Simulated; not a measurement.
Structure data:

```
CELL_PARAMETERS angstrom
2.90044 0.00000 0.00000
-1.45022 2.51185 0.00000
0.00000 0.00000 4.59099
ATOMIC_POSITIONS crystal
Ti 0.33333 0.66667 0.25000
Ti 0.66667 0.33333 0.75000
```

Question: What would you see if this were drawn?

Answer: The element is titanium. The atoms follow space group P6_3/mmc (No. 194); the Bravais lattice is primitive hexagonal. The structure type is hexagonal close-packed (Mg type). The cell holds two atoms. Ti is linked to twelve Ti in an anticuboctahedral arrangement at 2.84 to 2.90 Å. The bonds build a three-dimensional framework.

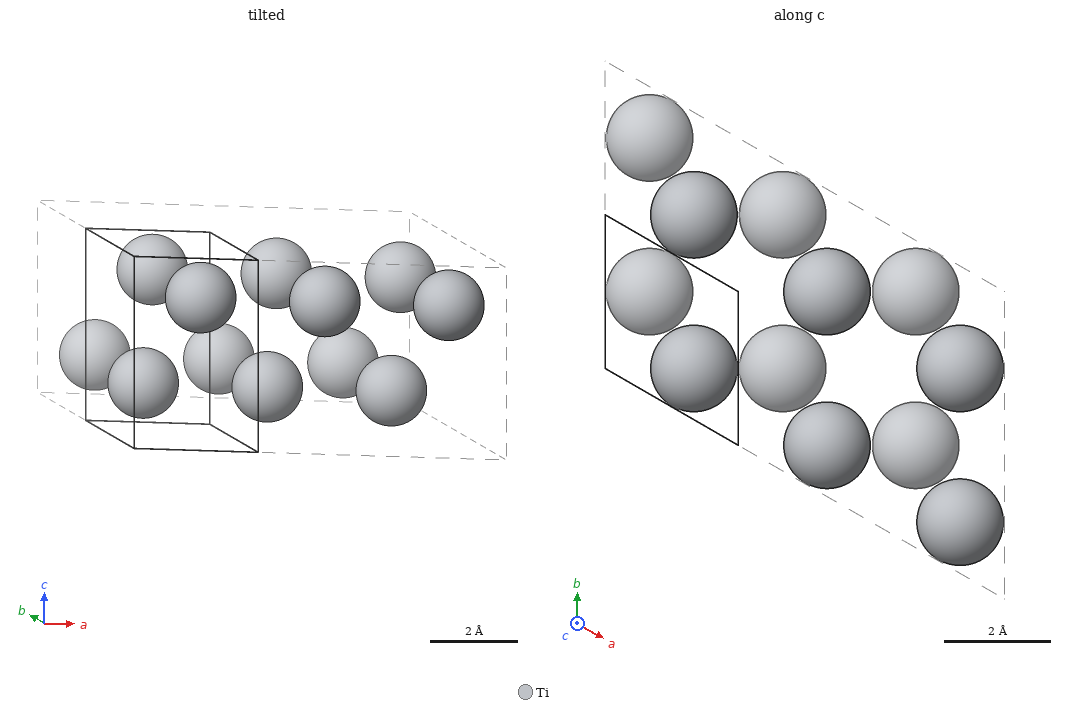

The image is a spheres-only drawing of a crystal, viewed slightly off an axis and along the c axis. A block of 3×2×1 cells is shown, with one conventional unit cell in solid outline.

The initial geometry was a structure based on an entry of the Crystallography Open Database. Earlier steps of the study may have refined or changed the cell and positions. It was run through an electronic-structure code as a DFT input.

Run time: a run of the PBEsol single point behind this (2 atoms in its input) took 15 s of wall time on one thread of Intel Xeon Platinum 8259CL (Skylake/Cascade Lake), with a peak memory of 0.52 GiB. The host was shared with other jobs. The program was a development build.
